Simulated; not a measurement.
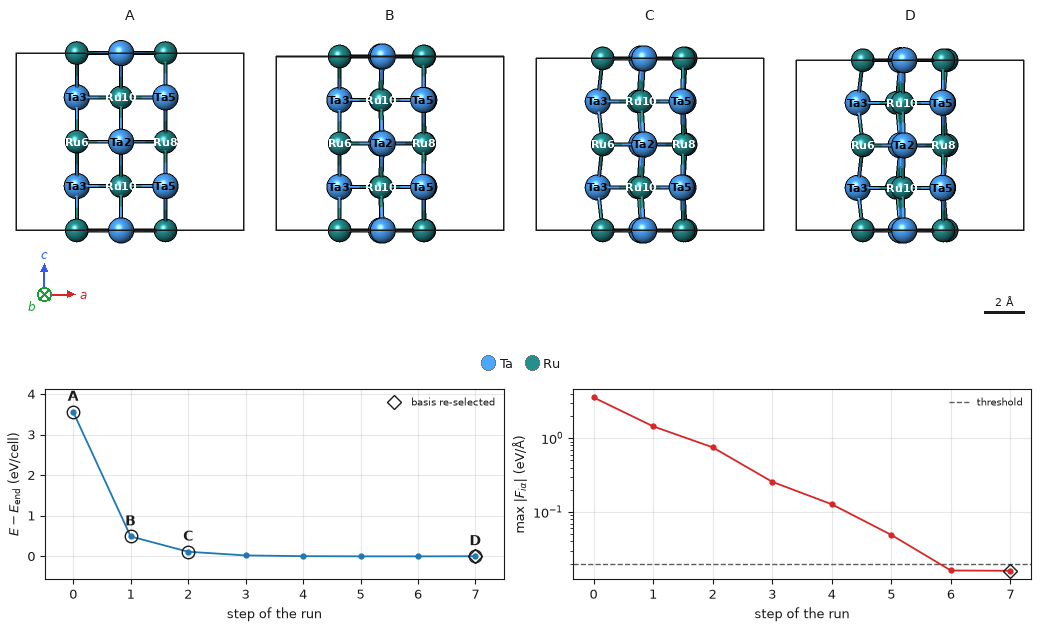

Frames of a relaxation of a wire of composition TaRu, marked on the history of the run. Style: ball-and-stick. Shown: the 2 repeat of the cell, with the vacuum cut short, along the b axis.

Case: wire along [1 1 0], 10 atoms a period.

Computed with DFT PBE, scalar-relativistic, plane waves, PAW. Settings: plane-wave cutoff 420 eV; k-point mesh 1 × 1 × 12; occupations gaussian; smearing width 0.05 eV; no spin polarisation; cell relaxed at fixed a, b, alpha, beta, gamma; force threshold 0.02 eV/Å; at most 45 steps.

What happens along the run?

The largest move relative to the centre of the atoms is that of a Ru atom, 0.36 Å. By element the largest moves are Ru 0.36 Å, Ta 0.21 Å. Along the periodic axis the drawn cell goes c 8.976 → 8.614 Å (−4.0 %). Among the contacts that change: Ru–Ta 2.748 → 2.451 Å, Ru–Ru 3.174 → 2.883 Å, Ta–Ta 3.174 → 2.893 Å, Ru–Ta 2.748 → 2.478 Å. Among the angles between lasting bonds that change: Ru–Ta–Ru 109.5° → 120.7°, Ta–Ru–Ta 109.5° → 120.7°, Ta–Ru–Ta 109.5° → 119.5°. The energy falls by 3.560 eV per cell of the calculation in 6 accepted moves (7 points after the start). The largest force component goes from 3.6 to 0.016 eV/Å. The SCF was repeated once at an unchanged geometry on a basis and grid sized afresh for the cell, which shifted the energy by 2.8 meV per cell of the calculation at most. From step 0 to 1: a Ru atom moves most (0.19 Å), energy −3.072 eV per cell of the calculation. From step 1 to 2: a Ru atom moves most (0.19 Å), energy −0.376 eV per cell of the calculation. From step 2 to 7: a Ru atom moves most (0.14 Å), energy −0.111 eV per cell of the calculation.

```csv
step,"E − E(0), meV/atom","largest force component, eV/Å",note
0,0.00,3.5665,
1,-307.22,1.4491,
2,-344.83,0.7529,
3,-353.92,0.2572,
4,-355.79,0.1277,
5,-356.19,0.0491,
6,-356.23,0.0162,
7,-355.95,0.0160,"same geometry, new basis"
```

Limits of the set-up: the k-point mesh is coarse for a cell with partly filled bands.

The PBE cell relaxation behind this (10 atoms in its input) took 81 s of wall time on 4 threads of Intel Xeon 6975P-C (Granite Rapids), with a peak memory of 1.9 GiB. The command was `dft run input.yaml --threads 4 --pin off --max-ram 11264MiB --backend cpu --events-out ev --progress --plain --runs-dir out`. The host was shared, so the time is rough. The program was a development build.
